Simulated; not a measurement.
System: CsCl, space group Fm-3m (No. 225).

The given structure:
```
CELL_PARAMETERS angstrom
0.00000 3.51000 3.51000
3.51000 0.00000 3.51000
3.51000 3.51000 0.00000
ATOMIC_POSITIONS crystal
Cs 0.00000 0.00000 0.00000
Cl 0.50000 0.50000 0.50000
```

Computed with an electronic-structure code: all atoms of one element of a crystal moved along a line, all else fixed, by plane-wave density functional theory with PAW datasets, free energies less that of the undisturbed cell, pressure positive in compression; scalar-relativistic. Level: LDA, no spin polarisation.

- wave cutoff: 420 eV
- k mesh: 6×6×6
- occupations: Gaussian
- smearing width: 0.05 eV
- k shift: (0, 0, 0) (mesh steps)
- start: as given
- moved element: Cl
- direction: (0, −0.7071, −0.7071) (Cartesian unit vector)

The points at displacement −0.375, −0.125, 0.25 and 0.5 follow from computed ones by symmetry.

Describe the result: the energy change, force along the direction (sum over moved atoms), pressure and gap on the k mesh against displacement. The displacement takes the values −0.5000, −0.3750, −0.2500, −0.1250, 0.0000, 0.0625, 0.1250, 0.1875, 0.2500, 0.3125, 0.3750, 0.4375, 0.5000 Å.

The energy rises on both sides of the starting structure, which is therefore the lowest of these points. The energy change is 0.0941 eV/cell at displacement −0.5000 Å and 0.0941 eV/cell at 0.5000 Å; the lowest computed point is at displacement 0.0000 Å (0.0000 eV/cell), in a single well. The force along the direction (sum over moved atoms) falls from 0.4231 eV/Å at displacement −0.5000 Å to −0.4231 eV/Å at 0.5000 Å, and changes sign near 0.00 Å. The pressure goes from −0.759 GPa at displacement −0.5000 Å to −0.759 GPa at 0.5000 Å, not monotonically, with a low of −1.728 GPa at 0.0000 Å. The gap on the k mesh stays open and runs from 4.425 eV at displacement −0.5000 Å to 4.425 eV at 0.5000 Å, with its largest value, 4.475 eV, at 0.0000 Å.

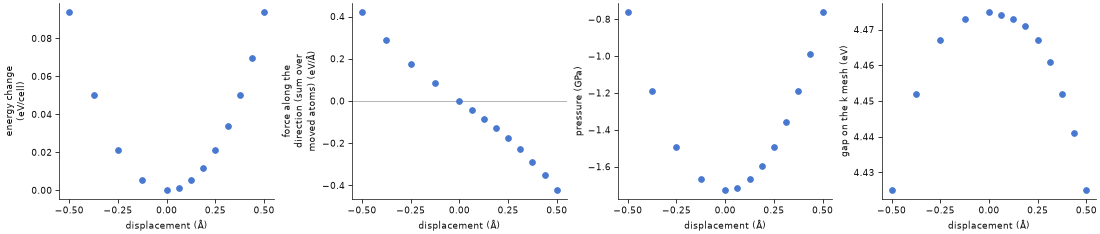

Keep in mind: reference crystal is not relaxed.

Time and hardware: 8 of the runs behind this (LDA single point; inputs of 2 atoms) needed 2.2 to 11 s of wall time each (median 7.8 s), on one thread of Arm Neoverse N1. Launch command: `dft run input.yaml --threads 1 --pin off --max-ram 2560MiB --backend cpu --events-out ev --progress --plain --runs-dir out`. The hosts were shared, so the times are rough. The program was a development build.
